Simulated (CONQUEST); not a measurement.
# SnS₂: 7 runs along one coordinate

System: SnS₂ (6 atoms in the cell).
Method: Kohn-Sham DFT of a periodic cell, PBEsol, PseudoDojo NC PBEsol, no spin polarisation (CONQUEST 1.3).

The 7 runs differ only in the geometry, by an even scaling of the cell at fixed fractional positions. The structure derives from an entry of the Crystallography Open Database.

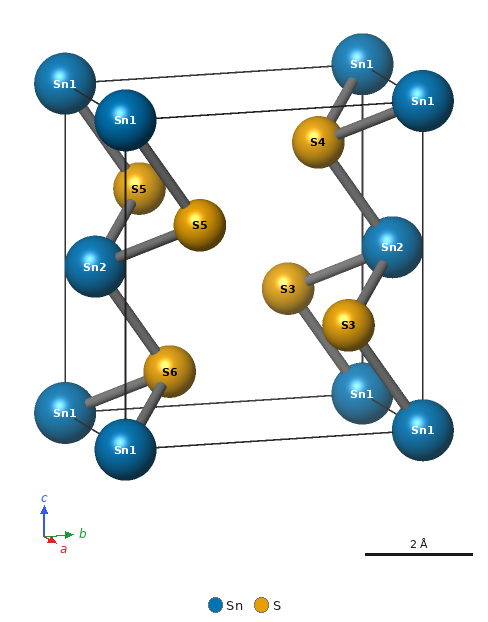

Figure 1. The structure of run 4 (ball-and-stick view of the cell of the calculation, seen slightly off an axis; atoms are numbered from 1 in the order of the input). An atom can appear more than once, as a periodic image.

**Input of run 4**
```
IO.Title SnS2
IO.Coordinates coords.dat
IO.FractionalAtomicCoords T
IO.Iprint 2
IO.Iprint_init 1
General.NumberOfSpecies 2
General.PseudopotentialType hamann
AtomMove.TypeOfRun static
AtomMove.FullStress T
Grid.PointsAlongX 36
Grid.PointsAlongY 60
Grid.PointsAlongZ 60
DM.SolutionMethod diagon
Diag.MPMesh T
Diag.GammaCentred T
Diag.MPMeshX 7
Diag.MPMeshY 5
Diag.MPMeshZ 4
Diag.kT 0.00183747
minE.SCTolerance 1e-6
SC.MaxIters 100
IO.AtomChargeOutput T
%block ChemicalSpeciesLabel
1 118.710 Sn
2 32.070 S
%endblock
```

Command:
```bash
OMP_NUM_THREADS=1 Conquest
```

Lattice vectors (Å) and fractional positions of run 4:
```
   3.639000    0.000000    0.000000
   0.000000    5.868000    0.000000
   0.000000    0.000000    6.302933
Sn  0.000000  0.000000  0.000000
Sn  0.500000  0.000000  0.500000
S   0.000000  0.750000  0.333333
S   0.500000  0.750000  0.833333
S   0.000000  0.250000  0.666667
S   0.500000  0.250000  0.166667
```

Run 2 has the same physical settings and fractional positions; its lattice vectors (Å) are:
```
   3.589818    0.000000    0.000000
   0.000000    5.788693    0.000000
   0.000000    0.000000    6.217748
```

**Results, with one run withheld**

| run | volume per atom (Å³) | free energy per atom, from the lowest run given (meV) | pressure (GPa) | gap on the mesh (eV) |
| --- | --- | --- | --- | --- |
| 1 | 21.086 | 52.47 | 9.06 | 1.40 |
| 2 | 21.535 | ? | ? | ? |
| 3 | 21.983 | 14.75 | 4.47 | 1.31 |
| 4 | 22.432 | 5.13 | 2.48 | 1.27 |
| 5 | 22.880 | 0.48 | 0.95 | 1.22 |
| 6 | 23.329 | 0.00 | −0.55 | 1.18 |
| 7 | 23.778 | 3.66 | −2.03 | 1.14 |

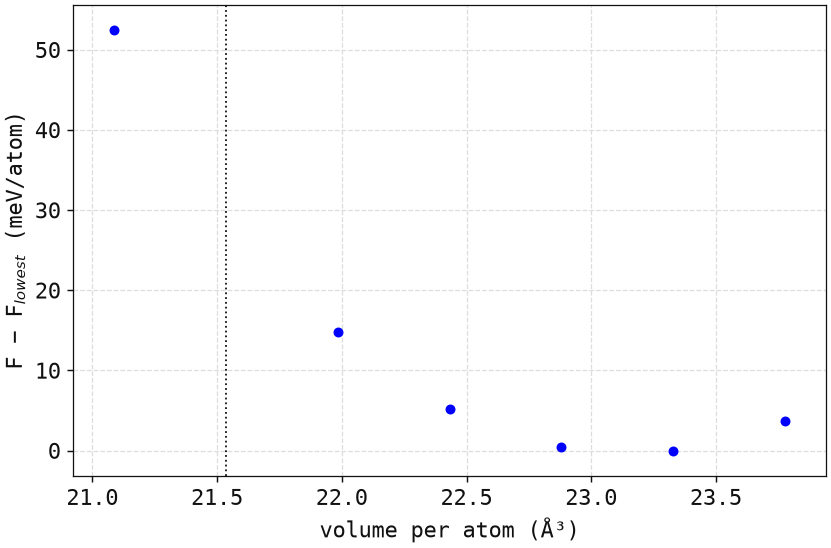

Figure 2. Free energy per atom of the runs given; the dotted line marks run 2.

What should run 2 give?

A cubic polynomial in V^(−2/3) (the Birch–Murnaghan form), fitted to the 6 runs given, misses them by at most 0.11 meV per atom. With x = V^(−2/3) − 0.12528 Å⁻², it reads F = 3.3714 + 3467.2 x + 8.4333e+05 x² + 7.4296e+06 x³ (meV per atom). At run 2 it gives 30.29 meV per atom, and the run itself gives 30.39. The slope of the fit gives a pressure −dF/dV of 6.67 GPa there, and the run prints 6.68 GPa. The fit has its minimum at 23.135 Å³ per atom, where V d²F/dV² gives 74.4 GPa. Cell shape and fractional positions are held, so this is the stiffness under even scaling; the relaxed bulk modulus wasn't computed and can be far lower in a crystal of layers, chains or molecules like this one. The gap on the mesh goes, without turning, from 1.40 eV in run 1 to 1.14 eV in run 7; run 2 has 1.35 eV. These are gaps of this functional on this mesh, which can miss the band edges; they aren't the measured gap.

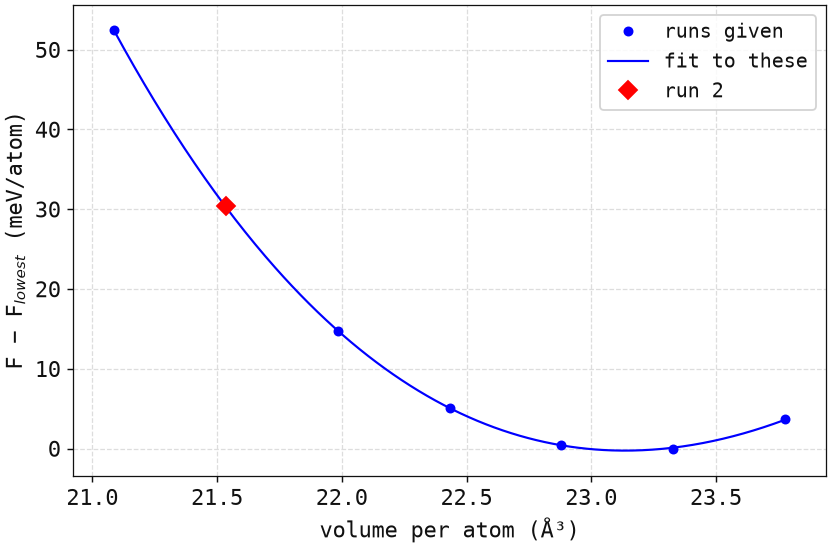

Figure 3. The fit and the withheld run.

**Some lines of the output (run 2)**
```
[...]
      Using Fermi-Dirac smearing
          DFT Total Energy                 :      -201.280529005100192 Ha
          DFT Total Energy                 :      -201.332589151816990 Ha
          DFT Total Energy                 :      -201.351101035094587 Ha
          DFT Total Energy                 :      -201.353162419824685 Ha
          DFT Total Energy                 :      -201.353363061988318 Ha
          DFT Total Energy                 :      -201.353367435058829 Ha
          DFT Total Energy                 :      -201.353367437640600 Ha
      |* DFT total energy        =      -201.353367437640600 Ha
    force: Average pressure:      6.68268401 GPa
```

Notes: With a small basis of atomic orbitals these values can differ much from converged plane-wave results.

Timing: 7 timed runs behind this (PBEsol equation of state) took 33 to 37 s of wall time each (median 34 s), on one thread of AMD EPYC 9R45 (Zen 5). The hosts were shared with other jobs, which can slow a run.
